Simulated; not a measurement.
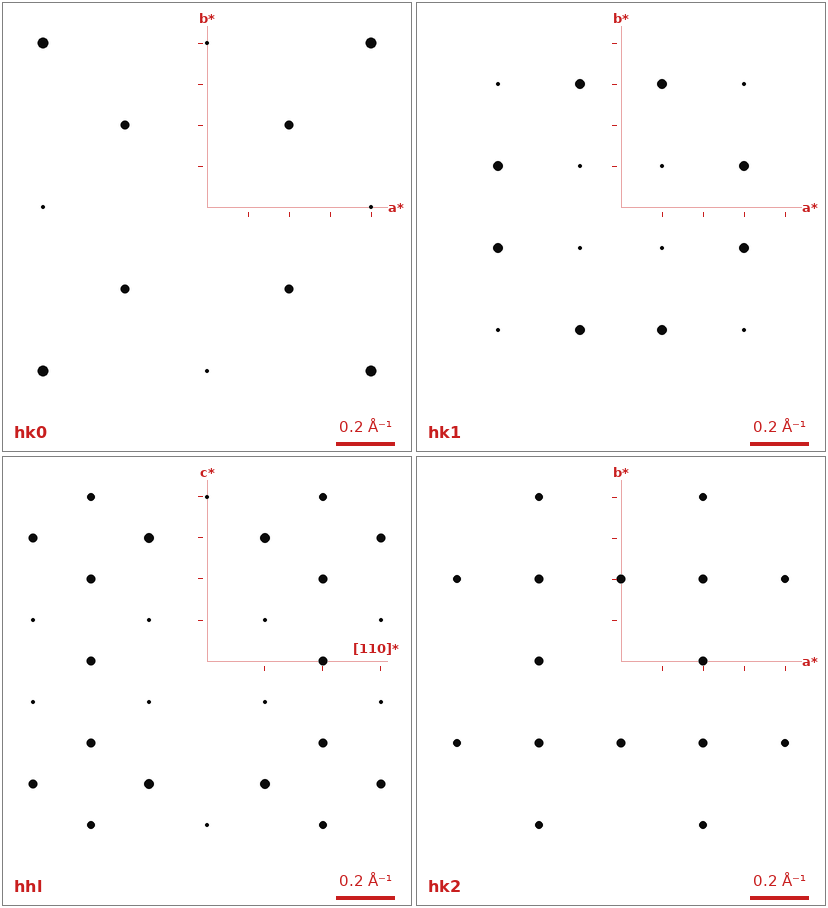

Four undistorted layers of reciprocal space, calculated for a single crystal (X-rays, kinematic |F|², B = 0.5 Å²). Tick marks count the reciprocal lattice steps of the conventional cell along each axis.

**Read the reciprocal cell and give the direct cell.**

a* = 0.143, b* = 0.143, c* = 0.143 Å⁻¹; the cell is cubic with a = 6.97 Å.

**List the systematic absences.**

Reflections are present only under these conditions. hkl: h + k = 2n, h + l = 2n; hk0: h = 2n, h + k = 4n; hhl: h + l = 2n; h00: h = 4n. The lattice is face-centred (F). Further gaps, such as 4 4 2, come from atoms on special positions, not from the group's general conditions.

**Which space groups fit?**

The intensities have Laue symmetry m-3m (the hk0 layer shows 4mm, hk1 shows 4mm). With these conditions only Fd-3m (No. 227) fits. The compound is NbCr2. Structure: the input geometry of an electronic-structure calculation (not necessarily at equilibrium).

The calculation behind this (6 atoms in its input) needed 7.2 s of wall time on 2 threads (processor not recorded). The program was a development build.
